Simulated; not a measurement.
# Geometry relaxation of LiZn$_{8}$O$_{8}$ (charge +1) (part 2 of 2)

LiZn$_{8}$O$_{8}$ (defect cell, 17 atoms in the cell, total charge +1); DFT PBE, scalar-relativistic, plane waves, PAW, no spin polarisation; cutoff 420 eV, 4×4×4 k-mesh, Gaussian smearing of 0.01 eV. The structure derives from a Materials Project entry. It belongs to a series of runs on one base structure; here: Li interstitial, charge +1, atoms relaxed at the host's cell.

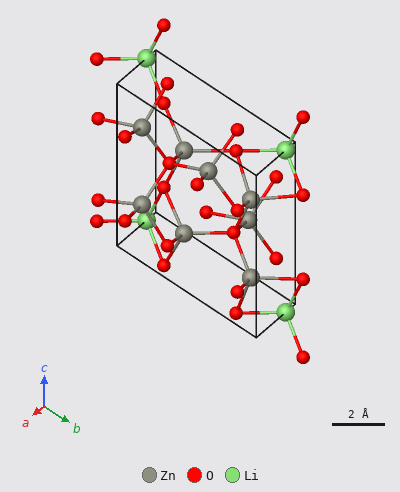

Fig. 1: The geometry at step 3 of the log (ball-and-stick view of the cell of the calculation, seen slightly off an axis; bonded neighbours outside the cell are drawn too).

## Output, continued
```
  k-point 0: bands = ["-37.1210", "-10.8558", "-10.4369", "-10.1266", "-10.1266", "-10.1104", "-10.0350", "-9.8844", "-9.8844", "1.2029", "1.2029", "1.2111", "1.3267", "1.4634", "1.4634", "1.4846", "1.4846", "1.5964", "1.6576", "1.7567", "1.7708", "1.7708", "1.7804", "1.7804", "2.0500", "2.0842", "2.0842", "2.1005", "2.1005", "2.1642", "2.1686", "2.3215", "2.3215", "2.5332", "2.5539", "2.5539", "2.6388", "2.6388", "2.6858", "2.7119", "2.7119", "2.7300", "2.7300", "2.8135", "2.8135", "2.8263", "2.8596", "2.9105", "2.9105", "3.0513", "3.2468", "3.2468", "3.4931", "3.6191", "3.6448", "3.6448", "4.1926", "4.2370", "4.2370", "4.7618", "4.7618", "5.0534", "5.7313", "5.7313", "5.7403", "6.0724", "6.0724", "6.2852", "6.2852", "6.2929", "6.9078", "6.9752", "6.9752", "7.8018", "11.7825", "12.4338", "12.5802", "12.5802", "13.6254", "13.6254", "14.1440", "14.4383", "14.4383", "14.6458", "14.8309", "15.3034", "15.3034", "15.3097", "17.1500", "17.2692"]
  k-point 1: bands = ["-37.1210", "-10.7883", "-10.4565", "-10.2305", "-10.1310", "-10.0749", "-10.0141", "-9.8957", "-9.8822", "1.1701", "1.2686", "1.2846", "1.3727", "1.4419", "1.4827", "1.4938", "1.5412", "1.6667", "1.7014", "1.7127", "1.7313", "1.7871", "1.8254", "1.8396", "1.9285", "1.9823", "2.0360", "2.1051", "2.1077", "2.1766", "2.2123", "2.2997", "2.3293", "2.4715", "2.5379", "2.5595", "2.5974", "2.6079", "2.6303", "2.6345", "2.6964", "2.7306", "2.7569", "2.8147", "2.8338", "2.8602", "2.9213", "2.9702", "2.9946", "3.0848", "3.1973", "3.2611", "3.4133", "3.6374", "3.7629", "3.8369", "4.2260", "4.2318", "4.5224", "4.6103", "4.6935", "5.1089", "5.5857", "5.7091", "5.7636", "5.9116", "5.9703", "6.0760", "6.0958", "6.2374", "6.3260", "6.8170", "6.8771", "8.7478", "11.4954", "12.3658", "12.5916", "12.7050", "14.1488", "14.2851", "14.4092", "14.4991", "14.5268", "14.7944", "15.0113", "15.3535", "15.3980", "15.5745", "17.2804", "17.3383"]
  k-point 2: bands = ["-37.1210", "-10.6725", "-10.5310", "-10.2991", "-10.1353", "-10.0645", "-9.9767", "-9.9273", "-9.8801", "1.1686", "1.2793", "1.3752", "1.4317", "1.4861", "1.4984", "1.5434", "1.6086", "1.6426", "1.6510", "1.6648", "1.7536", "1.8179", "1.8555", "1.8869", "1.9198", "1.9217", "2.0104", "2.0121", "2.1396", "2.2079", "2.2677", "2.2779", "2.3949", "2.4234", "2.4798", "2.4877", "2.5186", "2.5477", "2.5765", "2.5826", "2.6608", "2.7361", "2.7999", "2.8112", "2.8331", "2.8792", "2.9501", "2.9956", "3.0902", "3.1028", "3.1906", "3.2054", "3.3522", "3.8251", "3.9589", "4.2035", "4.2435", "4.3070", "4.4735", "4.5447", "4.6896", "5.2079", "5.3654", "5.4932", "5.5563", "5.7035", "5.7589", "5.7634", "5.8923", "6.4399", "6.4961", "6.5851", "6.6983", "10.0500", "10.2168", "12.5734", "12.6461", "13.4909", "13.7699", "14.4342", "14.4842", "14.7170", "15.2098", "15.2206", "15.3509", "15.5287", "15.5579", "16.3169", "16.7310", "17.5421"]
  k-point 12: bands = ["-37.1210", "-10.5805", "-10.3531", "-10.2429", "-10.1532", "-10.1162", "-10.0587", "-10.0180", "-9.9406", "1.0457", "1.0819", "1.1269", "1.2090", "1.2479", "1.2776", "1.3324", "1.3815", "1.5877", "1.6101", "1.6596", "1.6900", "1.7191", "1.7362", "1.7717", "1.8230", "1.8275", "1.8889", "1.9131", "1.9607", "1.9908", "2.0081", "2.1161", "2.2396", "2.5631", "2.6134", "2.6323", "2.6529", "2.6610", "2.6653", "2.6735", "2.6859", "2.7271", "2.7450", "2.7631", "2.7744", "2.8408", "2.8543", "2.9906", "3.0429", "3.3580", "3.3842", "3.9481", "4.0231", "4.0936", "4.1949", "4.4389", "4.5649", "4.6569", "4.7276", "5.2482", "5.3750", "5.5068", "5.6114", "5.6928", "5.7565", "5.7715", "5.7977", "5.8404", "5.8892", "5.9362", "5.9925", "6.1198", "6.2285", "11.3209", "11.4207", "12.1198", "12.1856", "12.2674", "12.6478", "13.9448", "14.1065", "15.1096", "15.1201", "15.5264", "15.7983", "15.8662", "15.8815", "15.9687", "16.1942", "16.3592"]
--- Relaxed structure (4 steps of the walk, 4 accepted, 0 SCFs on fresh bases) ---
  F+E_penalty+E_count = -31308.53256061 eV   max|allowed force component| = 1.805e-2 eV/Å
  atoms:
    - { symbol: Zn, position: [0.5197010139557944, 0.34647501264837816, 0.1732375063241891] }
    - { symbol: Zn, position: [0.468228130646961, 0.33333333333333326, 0.6666666666666667] }
    - { symbol: Zn, position: [0.5197010139557944, 0.8267624936758108, 0.17323750632418908] }
    - { symbol: Zn, position: [0.5197010139557944, 0.8267624936758109, 0.6535249873516219] }
    - { symbol: Zn, position: [-0.018846583586660907, 0.17461930740409032, 0.34923861480818075] }
    - { symbol: Zn, position: [-0.018846583586660907, 0.17461930740409023, 0.8253806925959095] }
    - { symbol: Zn, position: [0.013721003348635642, 0.6666666666666666, 0.3333333333333333] }
    - { symbol: Zn, position: [-0.018846583586660907, 0.650761385191819, 0.8253806925959095] }
    - { symbol: O, position: [0.8915116462807922, 0.33168432724741725, 0.16584216362370863] }
    - { symbol: O, position: [0.8482904630788397, 0.33333333333333326, 0.6666666666666667] }
    - { symbol: O, position: [0.8915116462807922, 0.8341578363762914, 0.16584216362370863] }
    - { symbol: O, position: [0.8915116462807922, 0.8341578363762914, 0.6683156727525826] }
    - { symbol: O, position: [0.37020416611968854, 0.1603994254393048, 0.32079885087860965] }
    - { symbol: O, position: [0.37020416611968854, 0.1603994254393048, 0.8396005745606951] }
    - { symbol: O, position: [0.38771674304514697, 0.6666666666666666, 0.3333333333333333] }
    - { symbol: O, position: [0.37020416611968854, 0.6792011491213901, 0.839600574560695] }
    - { symbol: Li, position: [0.2451462647715726, 1.581580845914537e-19, -2.4561541214562735e-20] }
```

## Trajectory as extended XYZ (Å, eV, eV/Å), 4 frames, from step=1 to step=4
```
17
Lattice="0.0000 0.0000 5.2932 6.5588 -0.0000 0.0000 -3.2794 5.6801 0.0000" Properties=species:S:1:pos:R:3:forces:R:3 step=1 energy=-31308.51022
Zn    1.6996    0.9813    2.7669    0.0457   0.0264  -0.0068
Zn    0.0000    3.7867    2.4342    0.0000   0.0000   0.0265
Zn    4.8592    0.9813    2.7669   -0.0457   0.0264  -0.0068
Zn    3.2794    3.7175    2.7669    0.0000  -0.0528  -0.0068
Zn    0.0000    2.0044   -0.0959    0.0000  -0.1299  -0.0589
Zn   -1.5435    4.6779   -0.0959   -0.1125   0.0649  -0.0589
Zn    3.2794    1.8934    0.0838    0.0000   0.0000   0.0216
Zn    1.5435    4.6779   -0.0959    0.1125   0.0649  -0.0589
O     1.6282    0.9401    4.7379    0.0011   0.0006  -0.0624
O     0.0000    3.7867    4.4319    0.0000   0.0000   0.3058
O     4.9306    0.9401    4.7379   -0.0011   0.0006  -0.0624
O     3.2794    3.8000    4.7379    0.0000  -0.0013  -0.0624
O     0.0000    1.8022    1.9560    0.0000   0.2366   0.0111
O    -1.7187    4.7790    1.9560    0.2049  -0.1183   0.0111
O     3.2794    1.8934    2.0666    0.0000   0.0000   0.0413
O     1.7187    4.7790    1.9560   -0.2049  -0.1183   0.0111
Li    0.0000    0.0000    1.2692    0.0000   0.0000  -0.0444
17
Lattice="0.0000 0.0000 5.2932 6.5588 -0.0000 0.0000 -3.2794 5.6801 0.0000" Properties=species:S:1:pos:R:3:forces:R:3 step=2 energy=-31308.52571
Zn    1.7012    0.9822    2.7598    0.0283   0.0164  -0.0037
Zn    0.0000    3.7867    2.4577    0.0000   0.0000  -0.0126
Zn    4.8576    0.9822    2.7598   -0.0283   0.0164  -0.0037
Zn    3.2794    3.7157    2.7598    0.0000  -0.0327  -0.0037
Zn    0.0000    1.9953   -0.0957    0.0000  -0.0626  -0.0504
Zn   -1.5514    4.6824   -0.0957   -0.0542   0.0313  -0.0504
Zn    3.2794    1.8934    0.0782    0.0000   0.0000   0.0152
Zn    1.5514    4.6824   -0.0957    0.0542   0.0313  -0.0504
O     1.6295    0.9408    4.7291   -0.0042  -0.0024  -0.0242
O     0.0000    3.7867    4.4584    0.0000   0.0000   0.1897
O     4.9292    0.9408    4.7291    0.0042  -0.0024  -0.0242
O     3.2794    3.7984    4.7291    0.0000   0.0049  -0.0242
O     0.0000    1.8113    1.9576    0.0000   0.1261   0.0055
O    -1.7107    4.7744    1.9576    0.1092  -0.0630   0.0055
O     3.2794    1.8934    2.0604    0.0000   0.0000   0.0201
O     1.7107    4.7744    1.9576   -0.1092  -0.0630   0.0055
Li    0.0000    0.0000    1.2729    0.0000   0.0000   0.0062
17
Lattice="0.0000 0.0000 5.2932 6.5588 -0.0000 0.0000 -3.2794 5.6801 0.0000" Properties=species:S:1:pos:R:3:forces:R:3 step=3 energy=-31308.53227
Zn    1.7035    0.9835    2.7531    0.0016   0.0009  -0.0047
Zn    0.0000    3.7867    2.4795    0.0000   0.0000  -0.0268
Zn    4.8553    0.9835    2.7531   -0.0016   0.0009  -0.0047
Zn    3.2794    3.7131    2.7531    0.0000  -0.0019  -0.0047
Zn    0.0000    1.9849   -0.0986    0.0000   0.0070  -0.0205
Zn   -1.5604    4.6876   -0.0986    0.0060  -0.0035  -0.0205
Zn    3.2794    1.8934    0.0739    0.0000   0.0000   0.0026
Zn    1.5604    4.6876   -0.0986   -0.0060  -0.0035  -0.0205
O     1.6308    0.9416    4.7210   -0.0002  -0.0001   0.0008
O     0.0000    3.7867    4.4885    0.0000   0.0000   0.0283
O     4.9279    0.9416    4.7210    0.0002  -0.0001   0.0008
O     3.2794    3.7969    4.7210    0.0000   0.0003   0.0008
O     0.0000    1.8223    1.9583    0.0000  -0.0094   0.0106
O    -1.7012    4.7689    1.9583   -0.0082   0.0047   0.0106
O     3.2794    1.8934    2.0546    0.0000   0.0000  -0.0015
O     1.7012    4.7689    1.9583    0.0082   0.0047   0.0106
Li    0.0000    0.0000    1.2822    0.0000   0.0000   0.0395
17
Lattice="0.0000 0.0000 5.2932 6.5588 -0.0000 0.0000 -3.2794 5.6801 0.0000" Properties=species:S:1:pos:R:3:forces:R:3 step=4 energy=-31308.53256
Zn    1.7043    0.9840    2.7509    0.0123   0.0071   0.0180
Zn    0.0000    3.7867    2.4784    0.0000   0.0000  -0.0067
Zn    4.8544    0.9840    2.7509   -0.0123   0.0071   0.0180
Zn    3.2794    3.7121    2.7509    0.0000  -0.0142   0.0180
Zn    0.0000    1.9837   -0.0998    0.0000  -0.0096  -0.0141
Zn   -1.5615    4.6882   -0.0998   -0.0083   0.0048  -0.0141
Zn    3.2794    1.8934    0.0726    0.0000   0.0000  -0.0103
Zn    1.5615    4.6882   -0.0998    0.0083   0.0048  -0.0141
O     1.6316    0.9420    4.7190   -0.0022  -0.0013   0.0033
O     0.0000    3.7867    4.4902    0.0000   0.0000   0.0155
O     4.9272    0.9420    4.7190    0.0022  -0.0013   0.0033
O     3.2794    3.7961    4.7190    0.0000   0.0025   0.0033
O     0.0000    1.8222    1.9596    0.0000  -0.0026  -0.0014
O    -1.7014    4.7690    1.9596   -0.0023   0.0013  -0.0014
O     3.2794    1.8934    2.0523    0.0000   0.0000   0.0001
O     1.7014    4.7690    1.9596    0.0023   0.0013  -0.0014
Li    0.0000    0.0000    1.2976    0.0000   0.0000  -0.0162
```

This output came from the following input.

## The input
```yaml
crystal:
  lattice:
    - [0.0, 0.0, 5.2932331742]
    - [6.5587815588, -1.0e-10, 0.0]
    - [-3.2793907794, 5.6800714478, 0.0]
  atoms:
    - { symbol: Zn, position: [0.5227162739, 0.3455110954, 0.1727555477] }
    - { symbol: Zn, position: [0.4598772824, 0.3333333333, 0.6666666667] }
    - { symbol: Zn, position: [0.5227162739, 0.8272444523, 0.1727555477] }
    - { symbol: Zn, position: [0.5227162739, 0.8272444523, 0.6544889046] }
    - { symbol: Zn, position: [-0.0181117696, 0.1764432616, 0.3528865232] }
    - { symbol: Zn, position: [-0.0181117696, 0.1764432616, 0.8235567384] }
    - { symbol: Zn, position: [0.0158266073, 0.6666666667, 0.3333333333] }
    - { symbol: Zn, position: [-0.0181117696, 0.6471134768, 0.8235567384] }
    - { symbol: O, position: [0.8950843118, 0.3310008205, 0.1655004102] }
    - { symbol: O, position: [0.8372747589, 0.3333333333, 0.6666666667] }
    - { symbol: O, position: [0.8950843118, 0.8344995898, 0.1655004102] }
    - { symbol: O, position: [0.8950843118, 0.8344995898, 0.6689991795] }
    - { symbol: O, position: [0.3695237679, 0.1586395684, 0.3172791369] }
    - { symbol: O, position: [0.3695237679, 0.1586395684, 0.8413604316] }
    - { symbol: O, position: [0.3904221436, 0.6666666667, 0.3333333333] }
    - { symbol: O, position: [0.3695237679, 0.6827208631, 0.8413604316] }
    - { symbol: Li, position: [0.239774789, 0.0, 0.0] }
  host:
    lattice:
      - [3.2793907794, 0.0, 0.0]
      - [-1.6396953897, 2.8400357239, 0.0]
      - [0.0, 0.0, 5.2932331742]
    atoms:
      - { symbol: Zn, position: [0.6666666667, 0.3333333333, 0.5006044116] }
      - { symbol: Zn, position: [0.3333333333, 0.6666666667, 0.0006044116] }
      - { symbol: O, position: [0.6666666667, 0.3333333333, 0.8797055884] }
      - { symbol: O, position: [0.3333333333, 0.6666666667, 0.3797055884] }
total_charge: 1
basis:
  ecutwfc: 420
  xc_grid: 2
kpoints:
  mp_grid: { grid: [4, 4, 4], shift: [0.0, 0.0, 0.0] }
hamiltonian:
  xc: pbe
scf:
  occupations: { method: gaussian, width: 0.01 }
output:
  forces: true
  stress: false
  eigenvalues: true
  charged_corrections:
    defect_position: [0.20833333, 0.0, 0.0]
    epsilon: [[10.5528, 0.0, 0.0], [0.0, 10.5528, 0.0], [0.0, 0.0, 11.5878]]
relax:
  adjacent_minimum: "off"
  f_tol: 0.025
  max_steps: 45
```

Launch command:
```bash
dft run input.yaml --threads 4 --pin off --max-ram 8192MiB --backend cpu --events-out ev --progress --plain --runs-dir out
```

## Key numbers

```csv
quantity,value
outcome,converged
electrons treated,146
free energy,−31308.5326 eV
Fermi energy,7.389 eV
gap on the k-point mesh,0.83 eV
final volume,197.20 Å³
largest force (length of the vector) at the end,0.023 eV/Å
hardware,"4 threads of Intel Xeon (Granite Rapids), 64 GiB of memory available, shared host"
wall time,12 s (CPU time 45 s)
peak memory,0.82 GiB
```
